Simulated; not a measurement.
Geometry relaxation of Ta₆HN₆ (part 3 of 3)

Continued. System: Ta₆HN₆ (slab, 13 atoms in the cell). Method: DFT PBEsol, scalar-relativistic, plane waves, PAW, no spin polarisation; cutoff 420 eV, 10×6×1 k-mesh, Gaussian smearing of 0.1 eV. The structure derives from an entry of the Crystallography Open Database. The input holds or restrains some coordinates. It belongs to a series of runs on one base structure; here: H put at a hollow N-N-Ta site.

Geometry of the input (Å; fractional positions):
```
2.8960  0.0000  0.0000
0.0000  5.1789  0.0000
0.0000  0.0000  27.0137
N  0.0000  0.3033  0.3147
Ta 0.5000  0.0000  0.3246
Ta 0.0000  0.5000  0.3800
N  0.0000  0.8934  0.3800
Ta 0.5000  0.0000  0.4353
N  0.0000  0.3033  0.4453
N  0.0000  0.8120  0.4828
Ta 0.5000  0.5008  0.4896
Ta 0.0000  -0.0045  0.5502
N  0.0000  0.3849  0.5436
Ta 0.5000  0.5315  0.5955
N  0.0000  0.7658  0.6132
H  0.5000  0.0210  0.6020
```

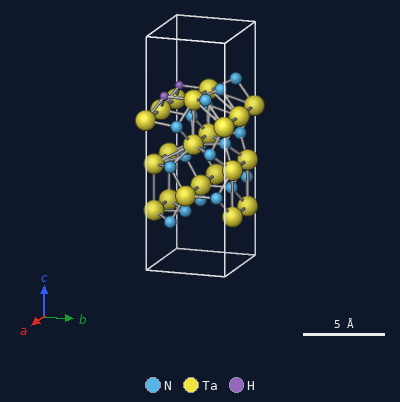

*The geometry at step 4 of the log (ball-and-stick view of the 2 × 1 repeat of the cell, with the vacuum cut short, seen slightly off an axis).*

**Output, continued**
```
  k-point 2: bands = ["-65.4028", "-65.3838", "-65.0817", "-65.0777", "-64.8775", "-64.6333", "-32.3100", "-32.2614", "-32.0822", "-31.9004", "-31.8305", "-31.7463", "-31.7094", "-31.6569", "-31.6165", "-31.5986", "-31.5534", "-31.3746", "-31.3527", "-31.2473", "-31.2000", "-31.1644", "-31.1472", "-30.7245", "-13.6813", "-12.9373", "-12.1993", "-12.1078", "-11.0912", "-10.4376", "-4.8967", "-4.5414", "-4.2059", "-3.6956", "-3.3766", "-2.7717", "-1.9665", "-1.9162", "-1.7961", "-1.3837", "-1.3241", "-0.9377", "-0.6297", "-0.4908", "-0.2431", "-0.0464", "0.1307", "0.2157", "0.4781", "0.6039", "0.9134", "1.4108", "1.5146", "2.3191", "3.6387", "3.8544", "4.7439", "4.9859", "5.2543", "5.4467", "5.5812", "5.7074", "6.0361", "6.1191", "6.2830", "6.3073", "6.6501", "6.9106"]
  k-point 23: bands = ["-65.3499", "-65.3412", "-65.0367", "-65.0343", "-64.8286", "-64.5908", "-32.5322", "-32.5009", "-32.1330", "-32.1276", "-32.1077", "-31.9676", "-31.9218", "-31.8451", "-31.8137", "-31.6683", "-31.6129", "-31.6103", "-31.5031", "-31.4504", "-31.3582", "-31.3146", "-31.2983", "-31.2081", "-12.4866", "-12.4405", "-11.9951", "-11.9040", "-10.6494", "-9.9244", "-4.7492", "-4.5263", "-3.7680", "-3.6268", "-3.6050", "-3.3618", "-3.3095", "-3.2688", "-2.0276", "-1.9879", "-1.7347", "-1.4343", "-1.2194", "-1.1254", "-0.9548", "0.1463", "0.4327", "1.0966", "1.1614", "1.5269", "1.7432", "1.9458", "2.5210", "2.7791", "3.2261", "3.3715", "4.4290", "4.9111", "5.7658", "5.7958", "6.0223", "6.2696", "6.8777", "7.0540", "7.1645", "7.1990", "7.5830", "7.6340"]
--- Relaxed structure (7 steps of the walk, 7 accepted, 0 SCFs on fresh bases) ---
  F+E_penalty+E_count = -61135.23488336 eV   max|allowed force component| = 2.461e-2 eV/Å
  atoms:
    - { symbol: N, position: [0.0, 0.30331452919999996, 0.3146554477] }
    - { symbol: Ta, position: [0.5, 0.0, 0.3246234842] }
    - { symbol: Ta, position: [0.0, 0.4999999999999999, 0.3799667753] }
    - { symbol: N, position: [0.0, 0.8933709414999997, 0.3799667753] }
    - { symbol: Ta, position: [0.5, 0.0, 0.4353100663999999] }
    - { symbol: N, position: [0.0, 0.30331452919999996, 0.445278103] }
    - { symbol: N, position: [0.0, 0.8119079075709044, 0.48292525318556745] }
    - { symbol: Ta, position: [0.5, 0.5027150462893654, 0.48921465010178794] }
    - { symbol: Ta, position: [0.0, -0.00648763808157437, 0.5515075190905141] }
    - { symbol: N, position: [0.0, 0.38827913679795534, 0.5422817646081504] }
    - { symbol: Ta, position: [0.5, 0.5141585135718499, 0.5958568527394825] }
    - { symbol: N, position: [0.0, 0.7587770249134854, 0.6120684346891133] }
    - { symbol: H, position: [0.5, 0.13041084203071707, 0.5994603082622944] }
```

**Trajectory as extended XYZ (Å, eV, eV/Å), 7 frames, from step=1 to step=7**
```
13
Lattice="2.8960 0.0000 0.0000 0.0000 5.1789 0.0000 0.0000 0.0000 27.0137" Properties=species:S:1:pos:R:3:forces:R:3 step=1 energy=-61134.43990
N     0.0000    1.5708    8.5000    0.0000  -2.2900   1.2443
Ta    1.4480    0.0000    8.7693    0.0000   3.6671   1.0874
Ta    0.0000    2.5895   10.2643    0.0000  -0.7022  -1.9060
N     0.0000    4.6267   10.2643    0.0000  -0.4687  -0.2837
Ta    1.4480    0.0000   11.7593    0.0000  -0.1346   0.1759
N     0.0000    1.5708   12.0286    0.0000  -0.0043  -0.2305
N     0.0000    4.2055   13.0427    0.0000  -0.2793  -0.1012
Ta    1.4480    2.5934   13.2256    0.0000  -0.0929  -0.1979
Ta    0.0000   -0.0231   14.8626    0.0000  -0.3474   0.3120
N     0.0000    1.9933   14.6859    0.0000   0.7264  -0.0316
Ta    1.4480    2.7526   16.0854    0.0000  -1.9699   0.4708
N     0.0000    3.9659   16.5635    0.0000   0.0685   0.1798
H     1.4480    0.1088   16.2635    0.0000   1.8278  -0.7186
13
Lattice="2.8960 0.0000 0.0000 0.0000 5.1789 0.0000 0.0000 0.0000 27.0137" Properties=species:S:1:pos:R:3:forces:R:3 step=2 energy=-61134.91972
N     0.0000    1.5708    8.5000    0.0000  -2.2947   1.2552
Ta    1.4480    0.0000    8.7693    0.0000   3.6687   1.0436
Ta    0.0000    2.5895   10.2643    0.0000  -0.6752  -1.8967
N     0.0000    4.6267   10.2643    0.0000  -0.4728  -0.2979
Ta    1.4480    0.0000   11.7593    0.0000  -0.2750   0.2690
N     0.0000    1.5708   12.0286    0.0000  -0.0927  -0.2836
N     0.0000    4.1937   13.0409    0.0000  -0.1317  -0.0551
Ta    1.4480    2.5865   13.2219    0.0000   0.0509   0.2823
Ta    0.0000   -0.0391   14.8733    0.0000  -0.6710   0.3228
N     0.0000    1.9970   14.6891    0.0000   0.1032  -0.0617
Ta    1.4480    2.6525   16.1371    0.0000  -0.4121  -0.1918
N     0.0000    3.9194   16.5636    0.0000  -0.1798  -0.1814
H     1.4480    0.2952   16.1958    0.0000   1.3812  -0.2047
13
Lattice="2.8960 0.0000 0.0000 0.0000 5.1789 0.0000 0.0000 0.0000 27.0137" Properties=species:S:1:pos:R:3:forces:R:3 step=3 energy=-61135.16854
N     0.0000    1.5708    8.5000    0.0000  -2.2915   1.2603
Ta    1.4480    0.0000    8.7693    0.0000   3.6768   1.0332
Ta    0.0000    2.5895   10.2643    0.0000  -0.6917  -1.8682
N     0.0000    4.6267   10.2643    0.0000  -0.4799  -0.2951
Ta    1.4480    0.0000   11.7593    0.0000  -0.3668   0.3027
N     0.0000    1.5708   12.0286    0.0000  -0.1603  -0.2933
N     0.0000    4.1815   13.0385    0.0000  -0.0088  -0.0043
Ta    1.4480    2.5810   13.2294    0.0000   0.0490   0.0543
Ta    0.0000   -0.0739   14.8855    0.0000  -0.2091   0.2550
N     0.0000    1.9778   14.6797    0.0000  -0.0862  -0.2030
Ta    1.4480    2.6107   16.1253    0.0000  -0.0112  -0.0977
N     0.0000    3.8867   16.5498    0.0000  -0.0970  -0.1519
H     1.4480    0.4885   16.1701    0.0000   0.6766   0.0079
13
Lattice="2.8960 0.0000 0.0000 0.0000 5.1789 0.0000 0.0000 0.0000 27.0137" Properties=species:S:1:pos:R:3:forces:R:3 step=4 energy=-61135.22778
N     0.0000    1.5708    8.5000    0.0000  -2.2846   1.2627
Ta    1.4480    0.0000    8.7693    0.0000   3.6789   1.0274
Ta    0.0000    2.5895   10.2643    0.0000  -0.6903  -1.8821
N     0.0000    4.6267   10.2643    0.0000  -0.4913  -0.3142
Ta    1.4480    0.0000   11.7593    0.0000  -0.2153   0.2748
N     0.0000    1.5708   12.0286    0.0000  -0.1248  -0.4006
N     0.0000    4.1959   13.0432    0.0000   0.0428   0.0002
Ta    1.4480    2.5972   13.2163    0.0000  -0.0095   0.0427
Ta    0.0000   -0.0550   14.8993    0.0000   0.0443  -0.0015
N     0.0000    1.9947   14.6493    0.0000  -0.0485  -0.0633
Ta    1.4480    2.6326   16.0956    0.0000   0.3349  -0.0448
N     0.0000    3.9054   16.5309    0.0000  -0.0004   0.0005
H     1.4480    0.6830   16.1711    0.0000  -0.2362   0.0988
13
Lattice="2.8960 0.0000 0.0000 0.0000 5.1789 0.0000 0.0000 0.0000 27.0137" Properties=species:S:1:pos:R:3:forces:R:3 step=5 energy=-61135.23324
N     0.0000    1.5708    8.5000    0.0000  -2.2825   1.2599
Ta    1.4480    0.0000    8.7693    0.0000   3.6736   1.0387
Ta    0.0000    2.5895   10.2643    0.0000  -0.6873  -1.8862
N     0.0000    4.6267   10.2643    0.0000  -0.4880  -0.3156
Ta    1.4480    0.0000   11.7593    0.0000  -0.1419   0.2853
N     0.0000    1.5708   12.0286    0.0000  -0.0737  -0.3696
N     0.0000    4.2053   13.0471    0.0000  -0.0088   0.0129
Ta    1.4480    2.6026   13.2159    0.0000   0.0030  -0.0110
Ta    0.0000   -0.0343   14.9030    0.0000   0.0270  -0.1154
N     0.0000    2.0086   14.6505    0.0000   0.0621  -0.0616
Ta    1.4480    2.6704   16.0902    0.0000  -0.2167   0.1054
N     0.0000    3.9277   16.5352    0.0000   0.1238   0.0277
H     1.4480    0.6798   16.1873    0.0000   0.0097   0.0281
13
Lattice="2.8960 0.0000 0.0000 0.0000 5.1789 0.0000 0.0000 0.0000 27.0137" Properties=species:S:1:pos:R:3:forces:R:3 step=6 energy=-61135.23488
N     0.0000    1.5708    8.5000    0.0000  -2.2843   1.2608
Ta    1.4480    0.0000    8.7693    0.0000   3.6748   1.0325
Ta    0.0000    2.5895   10.2643    0.0000  -0.6851  -1.8846
N     0.0000    4.6267   10.2643    0.0000  -0.4898  -0.3185
Ta    1.4480    0.0000   11.7593    0.0000  -0.1349   0.2761
N     0.0000    1.5708   12.0286    0.0000  -0.0695  -0.3791
N     0.0000    4.2048   13.0456    0.0000  -0.0030   0.0025
Ta    1.4480    2.6035   13.2155    0.0000  -0.0151   0.0202
Ta    0.0000   -0.0336   14.8982    0.0000  -0.0126  -0.0042
N     0.0000    2.0109   14.6490    0.0000   0.0055   0.0244
Ta    1.4480    2.6628   16.0963    0.0000   0.0031  -0.0182
N     0.0000    3.9296   16.5342    0.0000   0.0017  -0.0169
H     1.4480    0.6754   16.1936    0.0000   0.0097   0.0047
13
Lattice="2.8960 0.0000 0.0000 0.0000 5.1789 0.0000 0.0000 0.0000 27.0137" Properties=species:S:1:pos:R:3:forces:R:3 step=7 energy=-61135.23488
N     0.0000    1.5708    8.5000    0.0000  -2.2843   1.2608
Ta    1.4480    0.0000    8.7693    0.0000   3.6748   1.0326
Ta    0.0000    2.5895   10.2643    0.0000  -0.6851  -1.8847
N     0.0000    4.6267   10.2643    0.0000  -0.4899  -0.3184
Ta    1.4480    0.0000   11.7593    0.0000  -0.1349   0.2762
N     0.0000    1.5708   12.0286    0.0000  -0.0696  -0.3789
N     0.0000    4.2048   13.0456    0.0000  -0.0028   0.0022
Ta    1.4480    2.6035   13.2155    0.0000  -0.0151   0.0201
Ta    0.0000   -0.0336   14.8982    0.0000  -0.0125  -0.0042
N     0.0000    2.0109   14.6490    0.0000   0.0052   0.0246
Ta    1.4480    2.6628   16.0963    0.0000   0.0035  -0.0179
N     0.0000    3.9296   16.5342    0.0000   0.0013  -0.0170
H     1.4480    0.6754   16.1936    0.0000   0.0096   0.0046
```

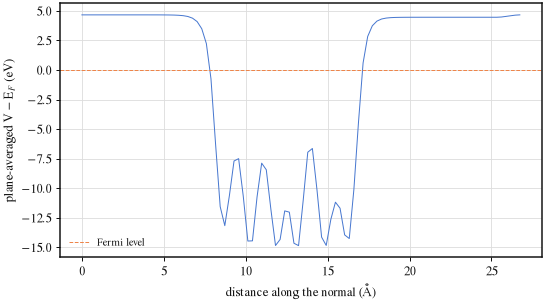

*Plane average of the electrostatic potential energy of an electron across the cell, from the Fermi level.*

The vacuum level lies 4.46 eV above the Fermi level on the upper side and 4.66 eV on the lower.

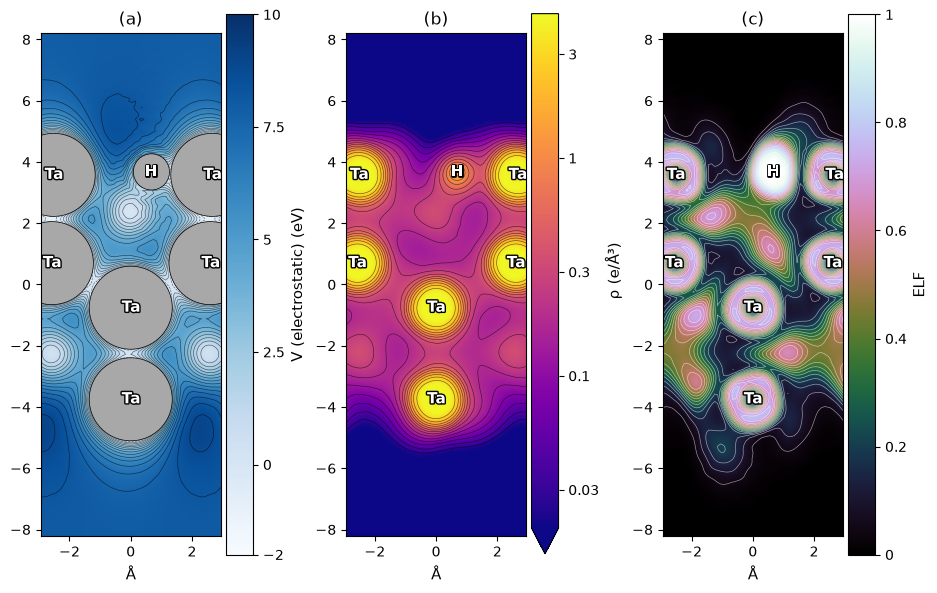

*(a) electrostatic potential energy of an electron; (b) valence electron density; (c) ELF on the (100) plane of the calculation cell, a cut from vacuum to vacuum. Grey discs, where drawn, cover atomic cores.*

Ta–H (1.99 Å): ρ at the midpoint is about 0.64 e/Å³, with its minimum of 0.41 e/Å³ about 1.2 Å from Ta; the ELF climbs to about 1 towards the hydrogen, as it does in any bond to H. Ta–Ta (2.88 Å): ρ is about 0.31 e/Å³ halfway; the ELF is about 0.25 at the midpoint; no shared electron pair. The density dies away to nearly zero in the vacuum. The strong features right at Ta lie inside the PAW spheres (semicore, d or f shells) and say nothing about bonding. The plotted fields are those of the smooth pseudo-waves, so they aren't physical inside the PAW spheres.

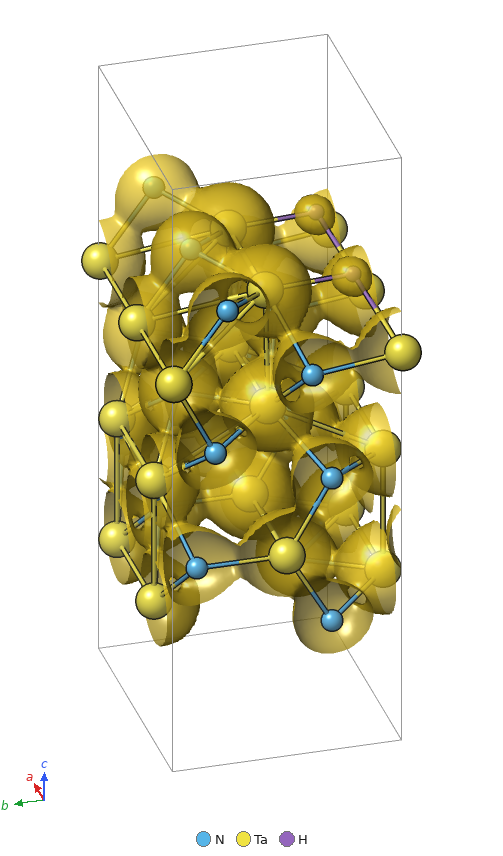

*Isosurface of the valence electron density at 0.6 e/Å³ (yellow), seen at an oblique angle. Sticks mark near contacts.*

At this value the density is joined into sheets; it holds about 75 % of the electrons treated as valence (semicore included). It is pinched off along the Ta–H (1.99 Å) and Ta–Ta (2.88 Å) contacts. On the grid the lowest density along these lines, outside the cores, is 0.98 e/Å³ (Ta–N, 1.97 Å), 0.41 e/Å³ (Ta–H, 1.99 Å), 0.31 e/Å³ (Ta–Ta, 2.88 Å) and 0.86 e/Å³ (Ta–N, 2.04 Å).

**Key numbers**

| quantity | value |
| --- | --- |
| outcome | converged under the restraints of the input |
| electrons treated | 109 |
| free energy | −61135.2349 eV |
| work function, top face | 4.46 eV |
| work function, bottom face | 4.66 eV |
| Fermi energy | 3.392 eV |
| gap on the k-point mesh | none (metallic) |
| final volume | 405.15 Å³ |
| work function (upper face) | 4.46 eV |
| largest force (length of the vector) at the end, held atoms and coordinates included | 3.817 eV/Å |
| wall time | 2.3 min (CPU time 4.5 min) |
| peak memory | 0.97 GiB |

**Remarks**

Warnings of the run: the exchange-correlation potential is rough where the density is thin. Spin–orbit coupling is left out, which matters for Ta. The cell holds an odd number of electrons but the run has no spin polarisation.

Hardware: 2 threads of Intel Xeon 6975P-C (Granite Rapids). The host was shared with other jobs. The program was a development build.
